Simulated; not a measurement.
# Bi (P-1): convergence with smearing width

Aim: find how far smearing width must go before the results for Bi settle, at PBEsol. This setting moves, with any that are tied to it; all else stays.

Everything below comes from runs of the program. Logs are shortened: lines on timing, memory, paths and dates and some standing lists are left out, and cuts for length are marked.

## 1. The cell of the first run

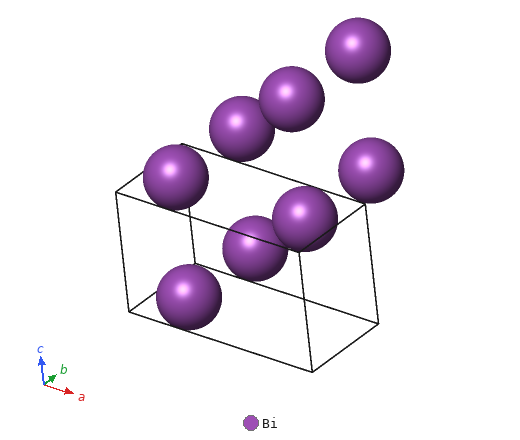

The structure, seen slightly off an axis (bismuth purple).

This isn't the form of Bi at room conditions, which is rhombohedral.

The cell isn't the ideal one: atoms moved at random, drawn with an rms of 0.05 Å.

## 2. With smearing width 0.3 eV

The input, input.yaml:

```yaml
crystal:
  lattice:
    - [3.488598, -3.132578, 0.0]
    - [3.488598, 3.132578, 0.0]
    - [-1.260235, 0.0, 3.11355]
  atoms:
    - { symbol: Bi, position: [0.750228, 0.751586, 0.849097] }
    - { symbol: Bi, position: [0.247102, 0.253077, 0.144755] }
hamiltonian:
  xc: pbesol
  pseudopotentials: { kind: paw }
kpoints:
  mp_grid: { grid: [4, 4, 6] }
scf:
  occupations: { method: fermi_dirac, width: 0.3 }
output:
  forces: true
  stress: true
  eigenvalues: true
```

Potentials or basis: built-in PAW.

Launch:

```bash
$ dft run input.yaml --threads 2 --pin off --max-ram 5632MiB --backend cpu --events-out ev --progress --plain --runs-dir out
```

Run time: 1.4 s. Hardware: 2 threads of Intel Xeon Platinum 8488C (Sapphire Rapids), shared host; peak memory 0.41 GiB.

Results:

```yaml
Free_energy: -24484.1047 eV
Pressure: -2.2 GPa
Largest_force: 0.130 eV/Å
Band_gap_on_the_k_mesh: none (metal or under the smearing width)
```

## 3. With smearing width 0.2 eV

Changes to input.yaml since step 2:

```diff
@@ -14,3 +14,3 @@
 scf:
-  occupations: { method: fermi_dirac, width: 0.3 }
+  occupations: { method: fermi_dirac, width: 0.2 }
 output:
```

Potentials or basis: built-in PAW.

Launch:

```bash
$ dft run input.yaml --threads 2 --pin off --max-ram 5632MiB --backend cpu --events-out ev --progress --plain --runs-dir out
```

It took 1.3 s on 2 threads of Intel Xeon Platinum 8488C (Sapphire Rapids), shared host; peak memory 0.41 GiB.

What came out:

```
Free energy            : -24484.0161 eV
Pressure               : -2.4 GPa
Largest force          : 0.158 eV/Å
Band gap on the k mesh : none (metal or under the smearing width)
```

## 4. With smearing width 0.15 eV

Changes to input.yaml since step 3:

```diff
@@ -14,3 +14,3 @@
 scf:
-  occupations: { method: fermi_dirac, width: 0.2 }
+  occupations: { method: fermi_dirac, width: 0.15 }
 output:
```

Launch:

```bash
$ dft run input.yaml --threads 2 --pin off --max-ram 5632MiB --backend cpu --events-out ev --progress --plain --runs-dir out
```

It took 1.3 s on 2 threads of Intel Xeon Platinum 8488C (Sapphire Rapids), shared host; peak memory 0.4 GiB.

Results:

| Item | Value |
| --- | --- |
| Free energy | -24483.9856 eV |
| Pressure | -2.5 GPa |
| Largest force | 0.166 eV/Å |
| Band gap on the k mesh | none (metal or under the smearing width) |

## 5. With smearing width 0.1 eV

Changes to input.yaml since step 4:

```diff
@@ -14,3 +14,3 @@
 scf:
-  occupations: { method: fermi_dirac, width: 0.15 }
+  occupations: { method: fermi_dirac, width: 0.1 }
 output:
```

Launch:

```bash
$ dft run input.yaml --threads 2 --pin off --max-ram 5632MiB --backend cpu --events-out ev --progress --plain --runs-dir out
```

It took 1.2 s on 2 threads of Intel Xeon Platinum 8488C (Sapphire Rapids), shared host; peak memory 0.41 GiB.

Results:

- Free energy: -24483.9633 eV
- Pressure: -2.6 GPa
- Largest force: 0.170 eV/Å
- Band gap on the k mesh: none (metal or under the smearing width)

## 6. With smearing width 0.05 eV

Changes to input.yaml since step 5:

```diff
@@ -14,3 +14,3 @@
 scf:
-  occupations: { method: fermi_dirac, width: 0.1 }
+  occupations: { method: fermi_dirac, width: 0.05 }
 output:
```

Potentials or basis: built-in PAW.

Launch:

```bash
$ dft run input.yaml --threads 2 --pin off --max-ram 5632MiB --backend cpu --events-out ev --progress --plain --runs-dir out
```

Wall time 1.3 s (2 threads of Intel Xeon Platinum 8488C (Sapphire Rapids), shared host); peak memory 0.41 GiB.

Results (log left out):

```yaml
Free_energy: -24483.9489 eV
Pressure: -2.6 GPa
Largest_force: 0.173 eV/Å
Band_gap_on_the_k_mesh: none (metal or under the smearing width)
```

## 7. With smearing width 0.025 eV

Changes to input.yaml since step 6:

```diff
@@ -14,3 +14,3 @@
 scf:
-  occupations: { method: fermi_dirac, width: 0.05 }
+  occupations: { method: fermi_dirac, width: 0.025 }
 output:
```

Launch:

```bash
$ dft run input.yaml --threads 2 --pin off --max-ram 5632MiB --backend cpu --events-out ev --progress --plain --runs-dir out
```

It took 1.3 s on 2 threads of Intel Xeon Platinum 8488C (Sapphire Rapids), shared host; peak memory 0.4 GiB.

Results (log left out):

```yaml
Free_energy: -24483.9446 eV
Pressure: -2.7 GPa
Largest_force: 0.174 eV/Å
Band_gap_on_the_k_mesh: none (metal or under the smearing width)
```

## 8. With smearing width 0.01 eV

Changes to input.yaml since step 7:

```diff
@@ -14,3 +14,3 @@
 scf:
-  occupations: { method: fermi_dirac, width: 0.025 }
+  occupations: { method: fermi_dirac, width: 0.01 }
 output:
```

Launch:

```bash
$ dft run input.yaml --threads 2 --pin off --max-ram 5632MiB --backend cpu --events-out ev --progress --plain --runs-dir out
```

It took 1.3 s on 2 threads of Intel Xeon Platinum 8488C (Sapphire Rapids), shared host; peak memory 0.41 GiB.

The run converged. Its results:

```
Free energy            : -24483.9427 eV
Pressure               : -2.6 GPa
Largest force          : 0.166 eV/Å
Band gap on the k mesh : none (metal or under the smearing width)
```

## 9. With smearing width 0.005 eV

Changes to input.yaml since step 8:

```diff
@@ -14,3 +14,3 @@
 scf:
-  occupations: { method: fermi_dirac, width: 0.01 }
+  occupations: { method: fermi_dirac, width: 0.005 }
 output:
```

Potentials or basis: built-in PAW.

Launch:

```bash
$ dft run input.yaml --threads 2 --pin off --max-ram 5632MiB --backend cpu --events-out ev --progress --plain --runs-dir out
```

The program printed:

```text
Warning: RAYON_NUM_THREADS=2 ignored (pool sized by the plan → 2); use --threads N
Engine: dft, x86_64-unknown-linux-gnu
Pseudopotentials: kind: paw
Pseudopotential: Bi, paw, valence charge 15, recommended cutoff 420 eV (normal), Bi.paw
Functional definition: PBEsol
  exchange = pbesol_x
  correlation = pbesol_c
Crystal: 2 atoms, lattice volume = 68.052 Å³
Basis set: ecut = 420 eV, 1329 PW (Γ), exchange–correlation on 64×64×48 points (8 copies of the dense FFT grid, shifted against one another)
Bands: 19, of which v1, the nominal top of the filled ones, is band 15 counted from 1 (14 counted from 0)
Symmetry: 2 space group operations
Space group: P-1 (ITA 2), of the structure as read, at distance tolerance 4.1e-5 Å
k-points: 52 of 96
Non-local potential: Bi, projectors of the file, l = 0: 2, l = 1: 2, l = 2: 2, l = 3: 2
PAW form: soft (Blöchl's): semilocal exchange-correlation on the pseudo side does not see the compensation charge
PAW frozen core: Bi, regenerated for the run's functional, and the local potential with it (the file was generated under x = pbe(κ = 0.804, μ = 0.2195149727645171), c = pbe(β = 0.06672455060314922))
PAW one-centre angular grid: Bi, 590 points (default); XC on 64 Gauss nodes
Initial density: superposition of atomic densities (neutral atoms: chi_scale 0, normalization atom), corrected by the library's trained network
Initial wavefunctions: pseudopotential atomic-orbital guess
Functional: x = pbesol(κ = 0.804, μ = 0.12345679012345678), c = pbesol(β = 0.046)
SCF iter   1: F=—  HF=-24483.944832 eV  |F-HF|=—  |Δ(HF+E_count)|=         —  Δρ=2.31e-3  dr2=5.46e-3  ethr=1.77e-3  ⟨swp⟩=6.8  Hψ=4780  notcnv=0
preconditioner: auto → none  [insulator: Δε(μ)=0.015 eV  Ē_g=20.257 eV  σ=0.005 eV  W_gap=0.56  n_scr=16 (ndim 8)  ℏωp=24.7 eV  f_vac=0.000  D(μ)=4.20/eV (n_scr^D=46)  ε∞_Penn≈2.5]
SCF iter   2: F=—  HF=-24483.942198 eV  |F-HF|=—  |Δ(HF+E_count)|=   2.63e-3  Δρ=7.41e-4  dr2=3.89e-4  ethr=1.82e-5  ⟨swp⟩=3.7  Hψ=2532  notcnv=0  defer=16
SCF iter   3: F=—  HF=-24483.942155 eV  |F-HF|=—  |Δ(HF+E_count)|=   4.30e-5  Δρ=2.55e-4  dr2=4.96e-5  ethr=1.30e-6  ⟨swp⟩=2.2  Hψ=1953  notcnv=0  defer=16
SCF iter   4: F=—  HF=-24483.942122 eV  |F-HF|=—  |Δ(HF+E_count)|=   3.26e-5  Δρ=1.16e-4  dr2=7.00e-6  ethr=1.65e-7  ⟨swp⟩=2.0  Hψ=1812  notcnv=0  defer=16
SCF iter   5: F=—  HF=-24483.942125 eV  |F-HF|=—  |Δ(HF+E_count)|=   2.46e-6  Δρ=4.03e-5  dr2=8.37e-7  ethr=2.33e-8  ⟨swp⟩=2.4  Hψ=1740  notcnv=0  defer=16
SCF iter   6: F=-24483.942125 eV  HF=-24483.942125 eV  |F-HF|=1.94e-8  |Δ(HF+E_count)|=   1.07e-9  Δρ=9.32e-6  dr2=3.76e-8  ethr=3.33e-10  ⟨swp⟩=5.2  Hψ=4824  notcnv=0
SCF 1 converged in 6 iterations: F = -24483.942125 eV  dr2 = 3.76e-8
SCF converged after 6 iterations
Free energy (F): -24483.942125 eV
Harris-Foulkes:  -24483.942125 eV  (|F-HF|=1.94e-8)
Internal energy: -24483.941595 eV  (E = F + TS)
E sigma→0 (E₀):  -24483.941860 eV
Entropy (-TS):   -0.000530 eV (-0.265 meV/atom)
Fermi energy:    10.037077 eV
--- Per-component energies (eV) ---
  E_band       = -207.545704
  E_kinetic    = 603.873361
  E_local      = -2997.441601  (includes V_loc(G=0)·N_el)
  E_nonlocal   = 1123.370482
  E_hartree    = 962.316445
  E_xc         = -299.933200
  E_vxc        = -287.477231  (∫ρ·V_xc dr)
  E_paw        = -21018.956033  (= ΣΔE_a)
  E_vpaw       = -574.512200  (= ΣTr[D̂ρ^β])
  E_aug_tail   = -0.000921  (compensation charges beyond the density's cutoff)
  E_ewald      = -2857.349632
  E_core_change = 0.179504  (= ΣΔE_core)
  E_smearing   = -0.000530  (= −TS)
  E_closure    = 0.000000  (closes the sum)
  Σ components = -24483.942125   (vs F -24483.942125, Δ=0.00e0)
--- Forces (eV/Å), atoms counted from 1 ---
  atom   1  Bi     0.07940385     0.03233079     0.13532606
  atom   2  Bi    -0.07940385    -0.03233079    -0.13532606
  max |Σ_I F_I| component: 0.00e0 eV/Å
--- Stress (GPa, compression-positive) ---
       -1.629925       0.019310      -0.019573
        0.019310      -2.926071       0.020483
       -0.019572       0.020483      -3.369749
  P = ⅓ Tr σ = -2.6419 GPa (-26.419 kbar)
--- Band table (eV; the first three rows and the last of 52) ---
  k-point 0: bands = ["-12.7928", "-12.7786", "-12.7399", "-12.6960", "-12.6285", "-12.5986", "-12.5858", "-12.5761", "-12.5351", "-12.4485", "-2.9904", "0.9233", "7.0378", "7.3166", "12.8583", "13.1710", "13.7899", "14.1475", "14.4107"]
  k-point 1: bands = ["-12.7803", "-12.7301", "-12.6868", "-12.6836", "-12.6428", "-12.6141", "-12.6060", "-12.5923", "-12.5397", "-12.4588", "-2.6032", "1.0251", "7.2905", "7.9020", "10.7808", "12.1304", "12.8613", "13.3522", "13.7460"]
  k-point 2: bands = ["-12.7527", "-12.6769", "-12.6661", "-12.6594", "-12.6465", "-12.6439", "-12.5966", "-12.5640", "-12.5515", "-12.4841", "-1.5391", "1.1939", "7.4354", "7.9684", "8.7016", "10.0142", "12.1786", "12.5370", "15.0583"]
  k-point 51: bands = ["-12.7163", "-12.6919", "-12.6685", "-12.6673", "-12.6616", "-12.6209", "-12.5794", "-12.5703", "-12.5115", "-12.5032", "-0.1066", "0.7965", "6.2739", "7.2626", "7.9148", "9.7237", "11.1209", "11.6271", "16.2332"]
```

Wall time 1.3 s (2 threads of Intel Xeon Platinum 8488C (Sapphire Rapids), shared host); peak memory 0.4 GiB.

Results:

```yaml
Free_energy: -24483.9421 eV
Pressure: -2.6 GPa
Largest_force: 0.160 eV/Å
Band_gap_on_the_k_mesh: none (metal or under the smearing width)
```

## 10. Summary

```tsv
smearing width	energy less the tightest run, at zero smearing (meV/atom)	pressure (GPa)	largest force (eV/Å)	SCF cycles	CPU time (s)	peak memory (GiB)
0.3 eV	-0.23	-2.15	0.130	8	2.7	0.41
0.2 eV	-2.22	-2.38	0.158	7	2.4	0.41
0.15 eV	-2.13	-2.47	0.166	7	2.3	0.4
0.1 eV	-1.58	-2.55	0.170	7	2.3	0.41
0.05 eV	-0.93	-2.63	0.173	7	2.3	0.41
0.025 eV	-0.49	-2.65	0.174	7	2.3	0.4
0.01 eV	-0.12	-2.64	0.166	7	2.3	0.41
0.005 eV	0.00	-2.64	0.160	6	2.3	0.4
```

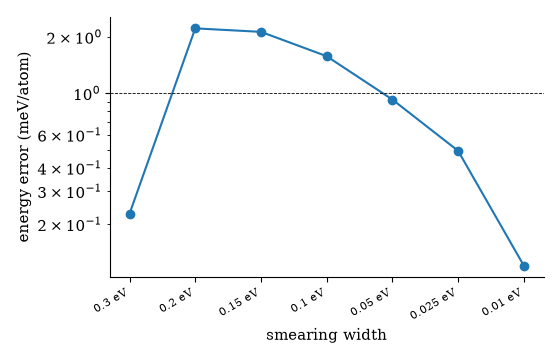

Size of the energy error against the tightest run, which is left out; errors under 0.01 meV/atom are drawn at 0.01, and the dashed line marks 1 meV/atom.

Against the tightest run, the energy stays within 1 meV/atom from 0.05 eV on; the pressure stays within 0.1 GPa from 0.1 eV on. Not settled before the last step: the largest force (to 0.005 eV/Å). Narrower smearing needs a denser k mesh, so at a fixed mesh the narrowest width isn't the most accurate. The tightest run that finished is the yardstick and may itself not be fully converged.

Caveats: spin-orbit coupling is left out, which moves the levels of the heavy elements; the PAW data sets come from PBE, with cores solved anew for the run's functional, which leaves a small shift of forces and pressure.
